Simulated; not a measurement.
System: Cu, space group I4/mmm (No. 139).

The given structure:
```yaml
crystal:
  lattice:
    - [-1.44279, 1.44279, 1.37608]
    - [1.44279, -1.44279, 1.37608]
    - [1.44279, 1.44279, -1.37608]
  atoms:
    - { symbol: Cu, position: [0.00000, 0.00000, 0.00000] }
```

Computed with an electronic-structure code: biaxial strain in the xy plane and strain along z of a crystal, fractional coordinates fixed, by plane-wave density functional theory with PAW datasets, free energies less that of the undisturbed cell. Level: r2SCAN, no spin polarisation.

wave cutoff 250 eV; k mesh 24×24×24; occupations Gaussian; smearing width 0.15 eV; k shift (0, 0, 0) (mesh steps); start as given.

What does the calculation give for the map of the energy change over strain zz and strain xx = yy? The grid: strain zz −0.08, −0.04, 0, 0.04, 0.08 ; strain xx = yy −0.08, −0.04, 0, 0.04, 0.08.

At the origin the energy is lower than all eight neighbouring grid points, so a minimum lies at or close to the given structure. The energy change is least, 0 meV/atom, at strain zz of 0 and strain xx = yy of 0, and largest, 464 meV/atom, at strain zz of −0.08 and strain xx = yy of −0.08. Near the origin the softest direction lies along strain zz, turned by about 22° so that strain xx = yy takes the opposite sign; the curvature across the valley is 11.5 times that along it.

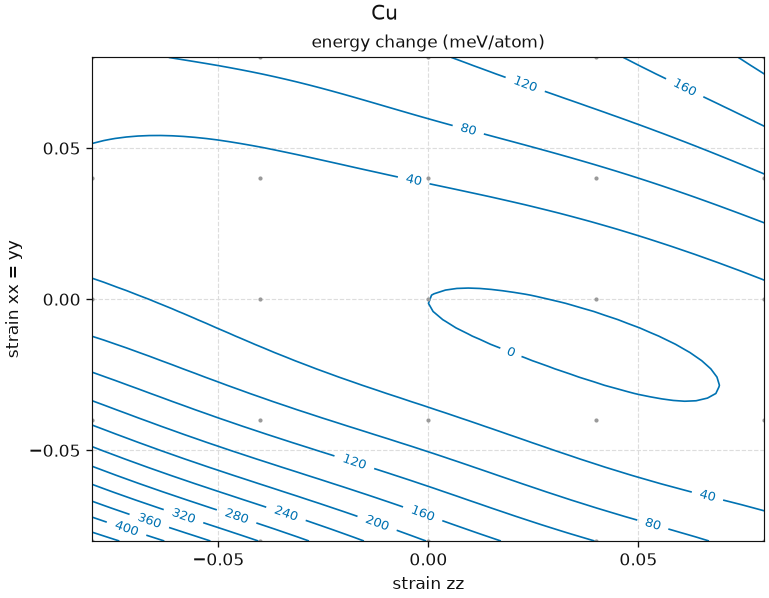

Keep in mind: cutoff under the advised one; reference crystal is not relaxed.

Cost: 25 of the runs behind this (r2SCAN single point) took 9.1 to 16 s of wall time each (median 11 s), on one thread of Arm Neoverse V1. Launch command: `dft run input.yaml --threads 1 --pin off --max-ram 2560MiB --backend cpu --events-out ev --progress --plain --runs-dir out`. The hosts were shared, and the program was a development build.
